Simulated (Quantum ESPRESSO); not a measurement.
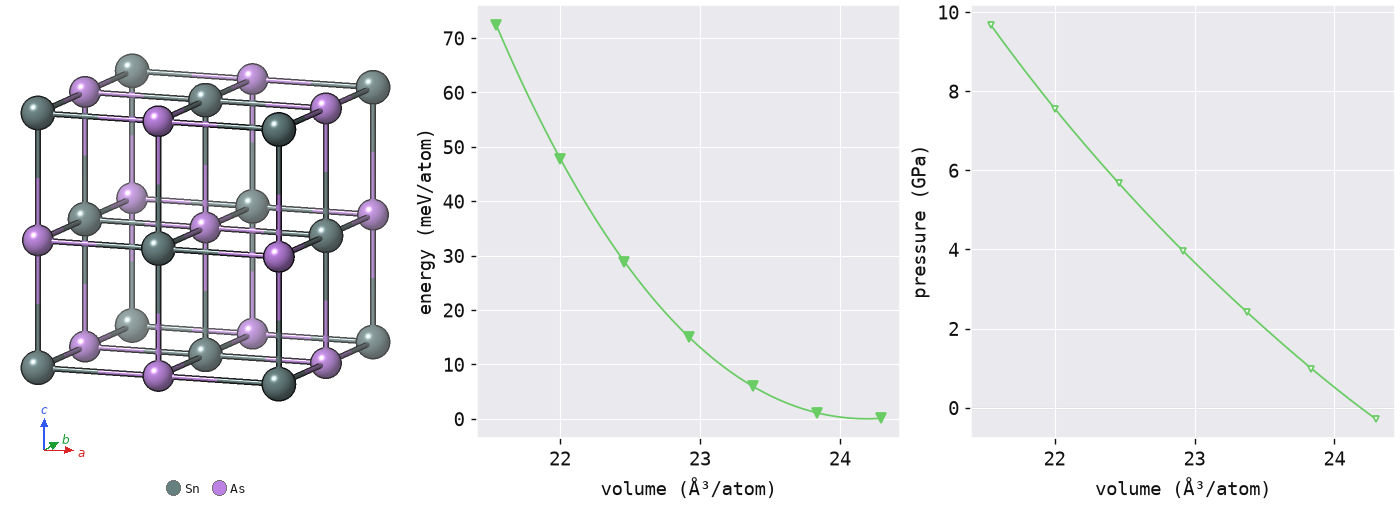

Plotted: energy and pressure against volume for SnAs, space group Fm-3m (No. 225). The conventional cell is drawn beside the plot.

Starting cell:
```cif
data_structure
_symmetry_space_group_name_H-M 'P 1'
_symmetry_Int_Tables_number 1
_cell_length_a 4.0171
_cell_length_b 4.0171
_cell_length_c 4.0171
_cell_angle_alpha 60.000
_cell_angle_beta 60.000
_cell_angle_gamma 60.000
_cell_volume 45.84
loop_
_atom_site_label
_atom_site_type_symbol
_atom_site_fract_x
_atom_site_fract_y
_atom_site_fract_z
_atom_site_occupancy
Sn1 Sn 0.00000 0.00000 0.00000 1
As1 As 0.50000 0.50000 0.50000 1
```

How it was computed, with Quantum ESPRESSO 7.5: plane-wave DFT, no spin polarisation; energies at scaled volumes of the given cell, shape and fractions fixed, counted from the fit's minimum, third-order Birch-Murnaghan fit. Level: rev-vdW-DF2.

- k mesh: 8×8×8
- occupations: Fermi–Dirac
- smearing width: 0.05 eV
- potentials: PseudoDojo 0.4.1 SR PBE standard
- wave cutoff: 1143 eV
- density cutoff: 4572 eV

> What equilibrium volume and bulk modulus follow from the curve?

A third-order Birch–Murnaghan fit gives V0 = 24.19 Å³/atom, B0 = 65.7 GPa and B′ = 4.1.

> What does the pressure do across the range?

It falls from 9.68 GPa at volume 21.54 Å³/atom to −0.28 GPa at 24.29 Å³/atom, and changes sign near 24.19 Å³/atom.

Limits of the calculation: potentials made for another functional.

The computed values:

```tsv
volume (Å³/atom)	energy (meV/atom)	pressure (GPa)
21.54	72.44	9.68
22.00	47.81	7.56
22.46	28.88	5.67
22.92	15.10	3.96
23.38	5.99	2.41
23.84	1.12	0.99
24.29	0.08	-0.28
```

The rev-vdW-DF2 equation of state behind this (2 atoms in its input) took 12 min on one thread of Intel Xeon Platinum 8488C (Sapphire Rapids). Command: `OMP_NUM_THREADS=1 pw.x -in pw.in > pw.out`. The host was shared with other jobs, which can slow a run.
